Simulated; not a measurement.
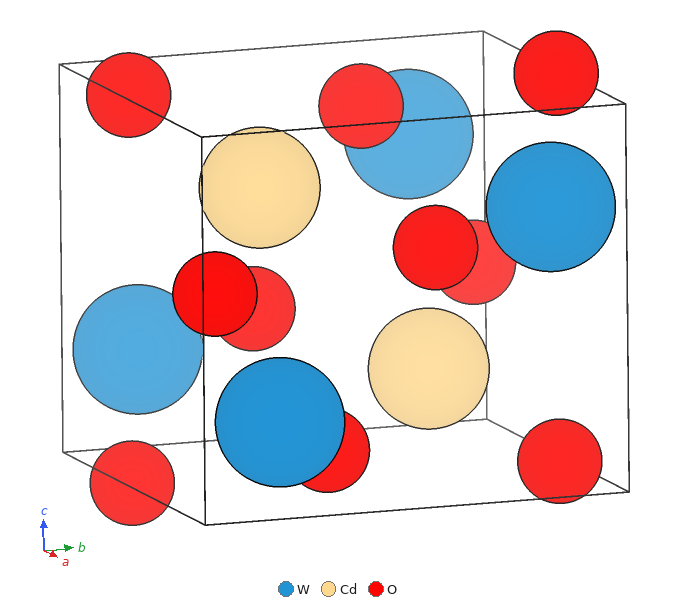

A spheres-only rendering, viewed slightly off an axis. The wireframe shows the simulation cell.

```yaml
crystal:
  lattice:
    - [4.99521, 0.00000, 0.00000]
    - [0.00000, 5.81794, 0.00000]
    - [-0.12980, 0.00000, 5.03725]
  atoms:
    - { symbol: W, position: [0.00000, 0.17855, 0.25000] }
    - { symbol: W, position: [0.00000, 0.82145, 0.75000] }
    - { symbol: Cd, position: [0.50000, 0.69729, 0.25000] }
    - { symbol: Cd, position: [0.50000, 0.30271, 0.75000] }
    - { symbol: O, position: [0.20180, 0.09550, 0.95040] }
    - { symbol: O, position: [0.79820, 0.09550, 0.54960] }
    - { symbol: O, position: [0.79820, 0.90450, 0.04960] }
    - { symbol: O, position: [0.20180, 0.90450, 0.45040] }
    - { symbol: O, position: [0.24200, 0.37030, 0.38390] }
    - { symbol: O, position: [0.75800, 0.37030, 0.11610] }
    - { symbol: O, position: [0.75800, 0.62970, 0.61610] }
    - { symbol: O, position: [0.24200, 0.62970, 0.88390] }
```

Electronic-structure method: DFT, PAW plane waves, PBE. Parameters: plane-wave cutoff 420 eV, 5×5×5 k-mesh, Fermi-Dirac smearing of 0.1 eV, no spin polarisation. The pressure of the cell is 12 GPa.

Q: What net charge does each kind of atom have (Bader)?

A: Cd +1.38 e; W +3.00 e; O -1.15 to -1.04 e.

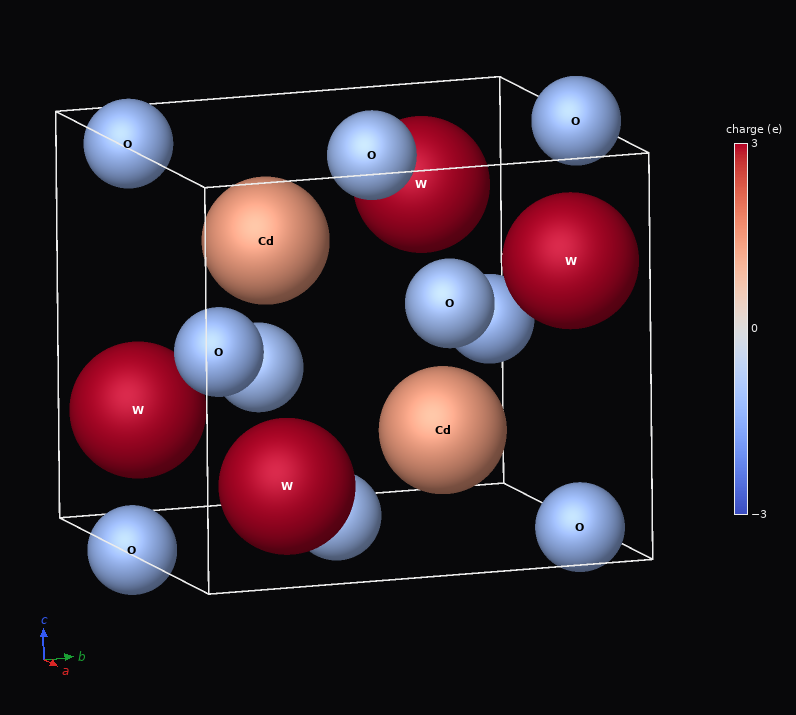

The atoms coloured by those charges.

The geometry is that of a measured structure from the Crystallography Open Database, scaled to 97.4 % of the listed volume, without relaxation. It was the input of a calculation with the program.

At this level of theory the cell isn't at rest (compressed, at 12 GPa and force components up to 0.8 eV/Å), so its distances can differ from those at equilibrium, the more so the softer the solid.

Time and hardware: the run behind this (12 atoms in its input) needed 2.7 min of wall time on one thread (processor not recorded). The program was a development build.
